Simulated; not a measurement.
## Two runs on MoS2

System: MoS2 (C2/m, 3 atoms in the cell).
Method of run A: DFT PBE+D3(BJ), scalar-relativistic, plane waves, PAW, PAW set soft_1, no spin polarisation.

The structure derives from an entry of the Crystallography Open Database. Text and figures count atoms from 1; the logs count them from 0 in places.

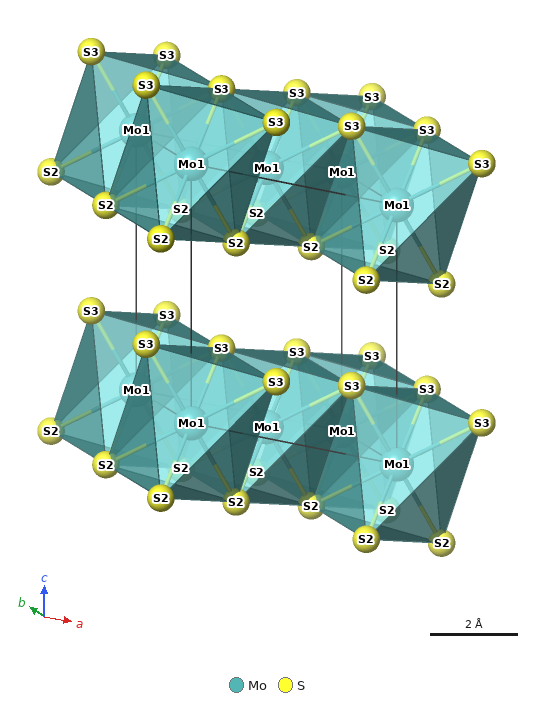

**Figure 1.** The input geometry (polyhedral view of the cell 2 times as large as that of the calculation, set on its symmetry axes, seen slightly off an axis; polyhedra are completed across the faces of the cell; atoms are numbered from 1 in the order of the input). An atom can appear more than once, as a periodic image.

**Input, run A**
```yaml
crystal:
  lattice:
    - [1.5671157387, 0.9047746936, 5.9549887142]
    - [-1.5671157387, 0.9047746936, 5.9549887142]
    - [0.0, -1.8095493872, 5.9549887142]
  atoms:
    - { symbol: Mo, position: [0.0, 0.0, 0.0] }
    - { symbol: S, position: [0.7812385173, 0.7812385173, 0.7066343087] }
    - { symbol: S, position: [0.2187614827, 0.2187614827, 0.2933656913] }
basis:
  ecutwfc: 420
kpoints:
  mp_grid: { grid: [15, 15, 15] }
hamiltonian:
  xc: pbe
  pseudopotentials: { kind: paw, paw: { folder: soft_1 } }
  dispersion: d3bj
scf:
  occupations: { method: gaussian, width: 0.15 }
output:
  forces: true
  stress: true
  eigenvalues: true
```

Command:
```bash
dft run input.yaml --threads 2 --pin off --max-ram 4096MiB --backend cpu --events-out ev --progress --plain --runs-dir out
```

Hardware: 2 threads of Arm Neoverse N1, 98 GiB of memory available, shared host.

**Output, shortened to warnings, some set-up lines, iterations and results (run A)**
```
Basis set: ecut = 420 eV, 997 PW (Γ), FFT grids on a1−a3, a2−a3, a3, exchange–correlation on 48×48×90 points (8 copies of the dense FFT grid, shifted against one another)
Symmetry: 4 space group operations
k-points: 904 of 3375
Initial density: superposition of atomic densities (chi_scale 0.1, normalization cell, long waves kept (reshape's long-wave potential 0.06 eV rms))
[...]
SCF iter   1: F=—  HF=-6763.869264 eV  |F-HF|=—  |Δ(HF+E_count)|=         —  Δρ=6.05e-2  dr2=2.33e0  ethr=3.10e-3  ⟨swp⟩=6.0  Hψ=89971  notcnv=0
SCF iter   2: F=—  HF=-6763.394002 eV  |F-HF|=—  |Δ(HF+E_count)|=   4.75e-1  Δρ=3.51e-2  dr2=8.43e-1  ethr=3.10e-3  ⟨swp⟩=2.7  Hψ=30455  notcnv=0
SCF iter   3: F=—  HF=-6763.149869 eV  |F-HF|=—  |Δ(HF+E_count)|=   2.44e-1  Δρ=6.80e-3  dr2=7.09e-2  ethr=3.10e-3  ⟨swp⟩=2.0  Hψ=25482  notcnv=0
SCF iter   4: F=—  HF=-6763.143374 eV  |F-HF|=—  |Δ(HF+E_count)|=   6.49e-3  Δρ=2.98e-3  dr2=8.49e-3  ethr=2.73e-4  ⟨swp⟩=1.8  Hψ=23222  notcnv=0
SCF iter   5: F=—  HF=-6763.142193 eV  |F-HF|=—  |Δ(HF+E_count)|=   1.18e-3  Δρ=1.43e-3  dr2=1.55e-3  ethr=3.26e-5  ⟨swp⟩=2.7  Hψ=31116  notcnv=0
SCF iter   6: F=—  HF=-6763.142153 eV  |F-HF|=—  |Δ(HF+E_count)|=   3.99e-5  Δρ=1.91e-4  dr2=2.22e-5  ethr=5.97e-6  ⟨swp⟩=2.3  Hψ=22865  notcnv=0
SCF iter   7: F=—  HF=-6763.142175 eV  |F-HF|=—  |Δ(HF+E_count)|=   2.19e-5  Δρ=4.65e-5  dr2=1.16e-6  ethr=8.54e-8  ⟨swp⟩=2.1  Hψ=25102  notcnv=0
SCF iter   8: F=-6763.142177 eV  HF=-6763.142177 eV  |F-HF|=2.67e-8  |Δ(HF+E_count)|=   2.54e-6  Δρ=8.49e-6  dr2=3.09e-8  ethr=3.85e-10  ⟨swp⟩=6.3  Hψ=93426  notcnv=0
SCF 1 converged in 8 iterations: F = -6763.142177 eV  dr2 = 3.09e-8
SCF converged after 8 iterations
Free energy (F): -6763.142177 eV
Harris-Foulkes:  -6763.142177 eV  (|F-HF|=2.67e-8)
Internal energy: -6763.130955 eV  (E = F + TS)
E sigma→0 (E₀):  -6763.136566 eV
Entropy (-TS):   -0.011222 eV (-3.741 meV/atom)
Fermi energy:    11.998817 eV
--- Per-component energies (eV) ---
  E_band       = -131.762405
  E_kinetic    = 635.247718
  E_local      = -1765.790327  (includes V_loc(G=0)·N_el)
  E_nonlocal   = 217.467941
  E_hartree    = 673.008431
  E_xc         = -354.555537
  E_vxc        = -385.941412  (∫ρ·V_xc dr)
  E_paw        = -4428.796197  (= ΣΔE_a)
  E_vpaw       = -178.765810  (= ΣTr[D̂ρ^β])
  E_aug_tail   = 0.000047  (compensation charges beyond the density's cutoff)
  E_ewald      = -1738.363336
  E_disp       = -1.349695  (pairwise vdW)
  E_smearing   = -0.011222  (= −TS)
  E_closure    = -0.000000  (closes the sum)
  Σ components = -6763.142177   (vs F -6763.142177, Δ=0.00e0)
--- Forces (eV/Å), atoms counted from 1 ---
  atom   1  Mo    -0.00000000     0.00000000     0.00000000
  atom   2  S     -0.00000000    -1.22357444     0.20227909
  atom   3  S      0.00000000     1.22357444    -0.20227909
  max |Σ_I F_I| component: 2.22e-16 eV/Å
--- Stress (GPa, compression-positive) ---
       -3.495367      -0.000000      -0.000000
       -0.000000       5.291180     -11.556073
       -0.000000     -11.556072       2.164007
  P = ⅓ Tr σ = 1.3199 GPa (13.199 kbar)
```

The input of run B differs as follows (lines with − go, lines with + come):
```diff
-basis:
-  ecutwfc: 420
+  mixing: { preconditioner: kerker_dos }
```

Predict how the results change.

The energy doesn't change within 0.01 meV per atom. The number of SCF iterations is the same.

**Output, shortened to warnings, some set-up lines, iterations and results (run B)**
```
Basis set: ecut = 420 eV, 997 PW (Γ), FFT grids on a1−a3, a2−a3, a3, exchange–correlation on 48×48×90 points (8 copies of the dense FFT grid, shifted against one another)
Symmetry: 4 space group operations
k-points: 904 of 3375
Initial density: superposition of atomic densities (chi_scale 0.1, normalization cell, long waves kept (reshape's long-wave potential 0.06 eV rms))
[...]
SCF iter   1: F=—  HF=-6763.869264 eV  |F-HF|=—  |Δ(HF+E_count)|=         —  Δρ=6.05e-2  dr2=2.33e0  ethr=3.10e-3  ⟨swp⟩=6.0  Hψ=89971  notcnv=0
SCF iter   2: F=—  HF=-6763.343224 eV  |F-HF|=—  |Δ(HF+E_count)|=   5.26e-1  Δρ=2.78e-2  dr2=1.22e0  ethr=3.10e-3  ⟨swp⟩=3.3  Hψ=37902  notcnv=0
SCF iter   3: F=—  HF=-6763.193234 eV  |F-HF|=—  |Δ(HF+E_count)|=   1.50e-1  Δρ=1.69e-2  dr2=2.04e-1  ethr=3.10e-3  ⟨swp⟩=2.4  Hψ=21063  notcnv=0
SCF iter   4: F=—  HF=-6763.151624 eV  |F-HF|=—  |Δ(HF+E_count)|=   4.16e-2  Δρ=6.79e-3  dr2=4.27e-2  ethr=7.83e-4  ⟨swp⟩=2.3  Hψ=23019  notcnv=0
SCF iter   5: F=—  HF=-6763.142755 eV  |F-HF|=—  |Δ(HF+E_count)|=   8.87e-3  Δρ=1.65e-3  dr2=3.26e-3  ethr=1.64e-4  ⟨swp⟩=2.3  Hψ=22172  notcnv=0
SCF iter   6: F=—  HF=-6763.142168 eV  |F-HF|=—  |Δ(HF+E_count)|=   5.87e-4  Δρ=2.00e-4  dr2=6.40e-5  ethr=1.25e-5  ⟨swp⟩=2.5  Hψ=25672  notcnv=0
SCF iter   7: F=—  HF=-6763.142176 eV  |F-HF|=—  |Δ(HF+E_count)|=   8.38e-6  Δρ=3.55e-5  dr2=6.58e-7  ethr=2.46e-7  ⟨swp⟩=2.5  Hψ=28493  notcnv=0
SCF iter   8: F=-6763.142177 eV  HF=-6763.142177 eV  |F-HF|=3.51e-8  |Δ(HF+E_count)|=   9.14e-7  Δρ=6.83e-6  dr2=1.99e-8  ethr=3.85e-10  ⟨swp⟩=8.7  Hψ=89860  notcnv=0
SCF 1 converged in 8 iterations: F = -6763.142177 eV  dr2 = 1.99e-8
SCF converged after 8 iterations
Free energy (F): -6763.142177 eV
Harris-Foulkes:  -6763.142177 eV  (|F-HF|=3.51e-8)
Internal energy: -6763.130955 eV  (E = F + TS)
E sigma→0 (E₀):  -6763.136566 eV
Entropy (-TS):   -0.011222 eV (-3.741 meV/atom)
Fermi energy:    11.998827 eV
--- Per-component energies (eV) ---
  E_band       = -131.762137
  E_kinetic    = 635.247713
  E_local      = -1765.791149  (includes V_loc(G=0)·N_el)
  E_nonlocal   = 217.468022
  E_hartree    = 673.009214
  E_xc         = -354.555511
  E_vxc        = -385.941381  (∫ρ·V_xc dr)
  E_paw        = -4428.796259  (= ΣΔE_a)
  E_vpaw       = -178.765877  (= ΣTr[D̂ρ^β])
  E_aug_tail   = 0.000047  (compensation charges beyond the density's cutoff)
  E_ewald      = -1738.363336
  E_disp       = -1.349695  (pairwise vdW)
  E_smearing   = -0.011222  (= −TS)
  E_closure    = -0.000000  (closes the sum)
  Σ components = -6763.142177   (vs F -6763.142177, Δ=0.00e0)
--- Forces (eV/Å), atoms counted from 1 ---
  atom   1  Mo    -0.00000000     0.00000000     0.00000000
  atom   2  S     -0.00000000    -1.22356325     0.20227981
  atom   3  S      0.00000000     1.22356325    -0.20227981
  max |Σ_I F_I| component: 9.52e-30 eV/Å
--- Stress (GPa, compression-positive) ---
       -3.495507      -0.000000      -0.000000
       -0.000000       5.290954     -11.555979
       -0.000000     -11.555979       2.164064
  P = ⅓ Tr σ = 1.3198 GPa (13.198 kbar)
```

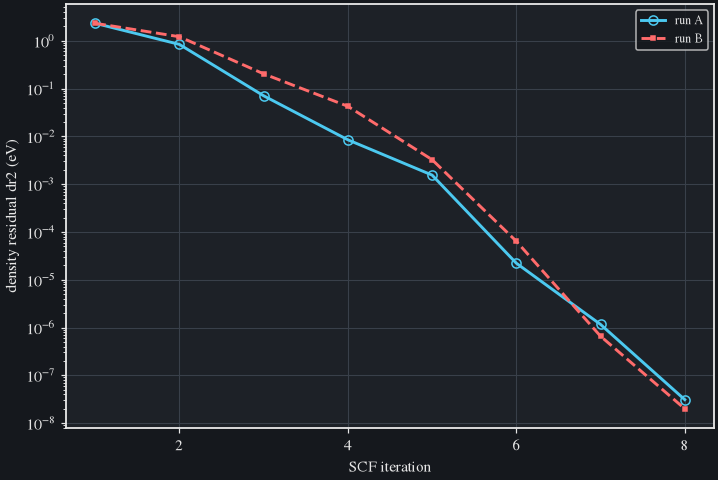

**Figure 2.** Convergence of the two runs: density residual dr2 against the SCF iteration. Run A takes 8 iterations in all, and run B takes 8.

**The two runs side by side**

```csv
quantity,run A,run B
outcome,converged,converged
free energy per atom (eV),−2254.3807,−2254.3807
"energy per atom, smearing taken to zero (eV)",−2254.3789,−2254.3789
gap on the mesh (eV),0.00,0.00
pressure (GPa),1.32,1.32
largest force (eV/Å),1.240,1.240
SCF iterations,8,8
irreducible k-points,904,904
plane waves at Γ,997,997
wall time (shared host),39 s,39 s
```
